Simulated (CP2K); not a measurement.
# Energy of TiMo along an even scaling of the cell

System: TiMo (Cmmm, 2 atoms in the cell).
Method: Kohn-Sham DFT of a periodic cell, PBEsol, GTH-PBE with UZH-TZVP basis, no spin polarisation (CP2K 2026.2).

The 6 runs differ only in the geometry, by an even scaling of the cell at fixed fractional positions. The structure derives from a Materials Project entry.

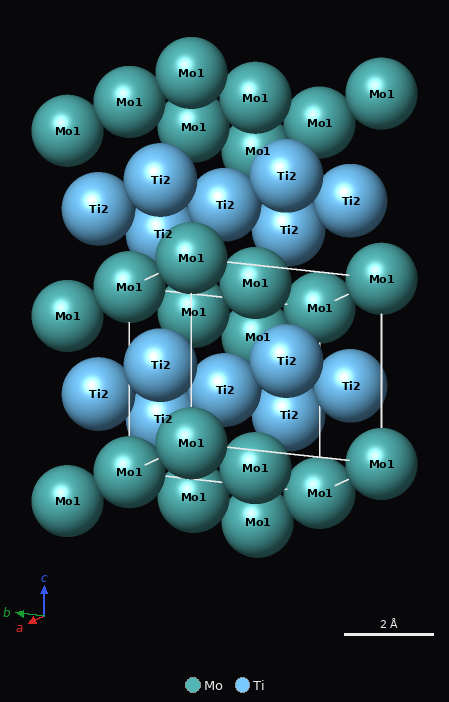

Figure 1. The structure of run 4 (spheres-only view of the cell 2 times as large as that of the calculation, set on its symmetry axes, repeated 2 × 1 × 2, seen at an oblique angle; atoms are numbered from 1 in the order of the input). An atom can appear more than once, as a periodic image.

**Input of run 4**
```
&GLOBAL
  PROJECT timo_eos
  RUN_TYPE ENERGY_FORCE
  PRINT_LEVEL LOW
&END GLOBAL
&FORCE_EVAL
  METHOD QS
  STRESS_TENSOR ANALYTICAL
  &DFT
    BASIS_SET_FILE_NAME BASIS_MOLOPT_UZH
    POTENTIAL_FILE_NAME POTENTIAL_UZH
    WFN_RESTART_FILE_NAME previous-RESTART.kp
    &MGRID
      CUTOFF 450
      REL_CUTOFF 60
      NGRIDS 5
    &END MGRID
    &QS
      METHOD GPW
      EPS_DEFAULT 1.0E-10
    &END QS
    &KPOINTS
      SCHEME MONKHORST-PACK 10 10 6
      GAMMA_CENTERED T
      SYMMETRY T
      SYMMETRY_BACKEND SPGLIB
    &END KPOINTS
    &SCF
      SCF_GUESS RESTART
      EPS_SCF 1.0E-6
      MAX_SCF 100
      ADDED_MOS 16
      CHOLESKY OFF
      EPS_EIGVAL 1.0E-7
      &DIAGONALIZATION ON
        ALGORITHM STANDARD
      &END DIAGONALIZATION
      &MIXING ON
        METHOD BROYDEN_MIXING
        ALPHA 0.4
        BETA 1.5
        NBUFFER 8
      &END MIXING
      &SMEAR ON
        METHOD FERMI_DIRAC
        ELECTRONIC_TEMPERATURE 580.23
      &END SMEAR
    &END SCF
    &XC
      &XC_FUNCTIONAL
        &GGA_X_PBE_SOL
        &END GGA_X_PBE_SOL
        &GGA_C_PBE_SOL
        &END GGA_C_PBE_SOL
      &END XC_FUNCTIONAL
    &END XC
    &PRINT
      &KPOINTS ON
      &END KPOINTS
      &MULLIKEN ON
      &END MULLIKEN
      &MO ON
        ENERGIES T
        OCCUPATION_NUMBERS T
        &EACH
          QS_SCF 0
        &END EACH
        ADD_LAST NUMERIC
      &END MO
    &END PRINT
  &END DFT
  &SUBSYS
    &CELL
      A 2.8668550663 0.0000000000 0.0000000000
      B -1.0717036484 2.6590053142 0.0000000000
      C 0.0000000000 0.0000000000 4.2788727973
      PERIODIC XYZ
    &END CELL
    &COORD
      SCALED
      Mo  0.0000000000 0.0000000000 0.0000000000
      Ti  0.5000000000 0.5000000000 0.5000000000
    &END COORD
    &KIND Mo
      BASIS_SET TZVP-MOLOPT-PBE-GTH-q14
      POTENTIAL GTH-PBE-q14
    &END KIND
    &KIND Ti
      BASIS_SET TZVP-MOLOPT-PBE-GTH-q12
      POTENTIAL GTH-PBE-q12
    &END KIND
    &PRINT
      &ATOMIC_COORDINATES ON
      &END ATOMIC_COORDINATES
      &CELL ON
      &END CELL
    &END PRINT
  &END SUBSYS
  &PRINT
    &FORCES ON
    &END FORCES
    &STRESS_TENSOR ON
    &END STRESS_TENSOR
  &END PRINT
&END FORCE_EVAL
```

Command:
```bash
OMP_NUM_THREADS=1 cp2k.psmp -i timo_eos.inp -o timo_eos.out
```

Lattice vectors (Å) and fractional positions of run 4:
```
   2.866855    0.000000    0.000000
  -1.071704    2.659005    0.000000
   0.000000    0.000000    4.278873
Mo  0.000000  0.000000  0.000000
Ti  0.500000  0.500000  0.500000
```

Run 3 differs from it as follows:
```diff
-      A 2.8668550663 0.0000000000 0.0000000000
-      B -1.0717036484 2.6590053142 0.0000000000
-      C 0.0000000000 0.0000000000 4.2788727973
+      A 2.8288790044 0.0000000000 0.0000000000
+      B -1.0575072265 2.6237825534 0.0000000000
+      C 0.0000000000 0.0000000000 4.2221923116
```

**Results, with one run withheld**

```tsv
run	volume per atom (Å³)	free energy per atom, from the lowest run given (meV)	pressure (GPa)
1	15.030	8.10	6.24
2	15.350	0.00	1.95
3	15.669	?	?
4	16.309	21.74	−8.63
5	16.629	41.89	−11.51
6	16.948	67.50	−14.11
```

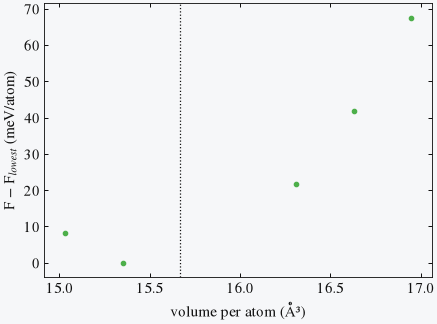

Figure 2. Free energy per atom of the runs given; the dotted line marks run 3.

Estimate the energy of run 3 from the others.

A cubic polynomial in V^(−2/3) (the Birch–Murnaghan form), fitted to the 5 runs given, misses them by at most 0.03 meV per atom. With x = V^(−2/3) − 0.15733 Å⁻², it reads F = 8.8137 − 5567.4 x + 7.9698e+05 x² − 1.827e+05 x³ (meV per atom). At run 3 it gives 0.09 meV per atom, and the run itself gives 0.18. The slope of the fit gives a pressure −dF/dV of −1.95 GPa there, and the run prints −1.94 GPa. The fit has its minimum at 15.505 Å³ per atom, where V d²F/dV² gives 189 GPa. Cell shape and fractional positions are held, so this is the stiffness under even scaling; the relaxed bulk modulus wasn't computed.

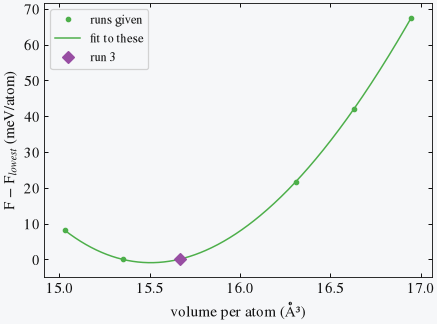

Figure 3. The fit and the withheld run.

**Some lines of the output (run 3)**
```
[...]
 CELL| Volume [angstrom^3]:                                            31.338646
 CELL_REF| Volume [angstrom^3]:                                        31.338646
                        Smear method:                                FERMI_DIRAC
  Step     Update method      Time    Convergence         Total energy    Change
  Fermi energy:                                                 0.52457498413525
  Total energy:                                              -125.71784675679540
  Total energy (extrapolated to T->0):                       -125.71753800041755
 MO| E(Fermi):            0.524575 a.u.         14.274411 eV
```

Time and hardware: 6 timed runs behind this (PBEsol single point; inputs of 2 atoms) took 2 to 2.6 min of wall time each (median 2.5 min), on one thread of Arm Neoverse V2. The hosts were shared with other jobs, which can slow a run.
